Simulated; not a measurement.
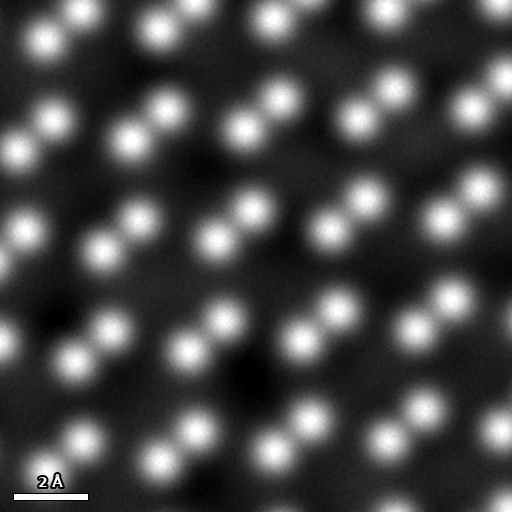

An image along [110] of one of the structures below (computed or model cells, partly hypothetical, each in its standard cell). Simulation: incoherent imaging, intensity Z^1.7 per atom, probe width 0.88 Å, thin sample. The display is stretched by a gamma of 0.8; percentages refer to the linear signal. Shot noise and the speckle of an amorphous layer were added.

A. Ni
Space group Pm-3n (No. 223). a = 4.499 Å, b = 4.499 Å, c = 4.499 Å, α = 90.00°, β = 90.00°, γ = 90.00°
```tsv
atom	site	symmetry	x	y	z
Ni	2a	m-3.	0.0000	0.0000	0.0000
Ni	6c	-4m.2	0.2500	0.0000	0.5000
```

B. Ni
Space group P6_3/mmc (No. 194). a = 2.447 Å, b = 2.447 Å, c = 4.016 Å, α = 90.00°, β = 90.00°, γ = 120.00°
```
atom  site  symmetry       x       y       z
  Ni    2c      -6m2  0.6667  0.3333  0.7500
```

C. Ni
Space group Fm-3m (No. 225). a = 3.573 Å, b = 3.573 Å, c = 3.573 Å, α = 90.00°, β = 90.00°, γ = 90.00°
```json
{"atom": "Ni", "site": "4a", "symmetry": "m-3m", "x": "0.0000", "y": "0.0000", "z": "0.0000"}
```

D. Ni
Space group Fd-3m:1 (No. 227). a = 5.097 Å, b = 5.097 Å, c = 5.097 Å, α = 90.00°, β = 90.00°, γ = 90.00°
```json
{"atom": "Ni", "site": "8b", "symmetry": "-43m", "x": "0.2500", "y": "0.2500", "z": "0.7500"}
```

Q: Which of them gives this image?

D, Ni. Along [110] the projected cells are A 2.25 × 3.18 Å, 90°; B 2.12 × 4.02 Å, 90°; C 2.19 × 2.19 Å, 109°; D 3.12 × 3.12 Å, 109°. The image repeats as D does.

Structure D: the geometry relaxed with DFT, PBE, plane waves (420 eV) with PAW, scalar-relativistic; the starting structure was generated, so it need not be a known form of this composition.

Run times: 4 timed runs behind this needed 11 to 61 s of wall time each, on 1 to 4 threads of Arm Neoverse V2 or Intel Xeon Platinum 8259CL (Skylake/Cascade Lake), where recorded. Of these: PBE relaxation, 27 s on one thread. Launch command of the longest: `dft run input.yaml --threads 2 --pin off --max-ram 5120MiB --backend cpu --events-out ev --progress --plain --runs-dir out`. Some hosts were shared, so the times are rough. The program was a development build.
